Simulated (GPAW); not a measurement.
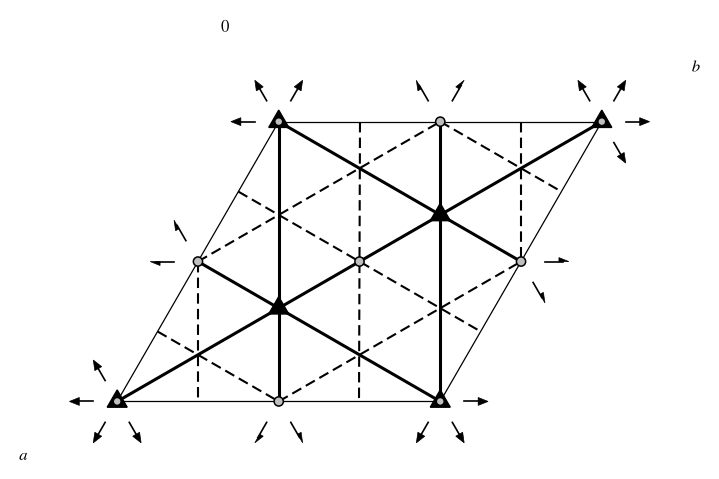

Symmetry elements of a space group, projected down c, computed from the operations of a computed or model structure of composition MgAl2C2.

Symbols follow the International Tables: origin at the upper left, the third axis towards the viewer; heavy, dashed, dotted, dash-dotted and dash-dot-dot lines are mirror, in-plane glide, out-of-plane glide, diagonal (n; with arrows d) and double (e) glide planes seen edge on; arrows at the rim are 2 (full head) and 2₁ (half head) axes in the plane; the corner sign is a plane parallel to the page; fractions are heights. Handed screw axes carry their printed symbol instead of tails.

**Give the Hermann–Mauguin symbol and number.**

P-3m1 (No. 164); primitive trigonal (hexagonal lattice), point group -3m, 12 general positions a cell.

**List the elements shown.**

−3 axes along c at (0, 0); 3 axes along c at (1/3, 2/3), (2/3, 1/3); inversion centres at (0, 0), (0, 1/2), (1/2, 0), (1/2, 1/2); mirror planes holding c and [1 2 0] or [2 1 0] or [−1 1 0]; in-plane glide planes holding c and [1 2 0] or [2 1 0] or [−1 1 0]; 2 axes along [1 1 0] at height 0; 2 axes along a at height 0; 2 axes along b at height 0; 2₁ axes along [1 1 0] at height 0; 2₁ axes along a at height 0; 2₁ axes along b at height 0. Heights repeat every half period; positions are (a, b) fractions, modulo 1.

Timing: a run of the PBE single point behind this (5 atoms in its input) took 57 s on one thread of Arm Neoverse V2. The host was shared with other jobs, which can slow a run.
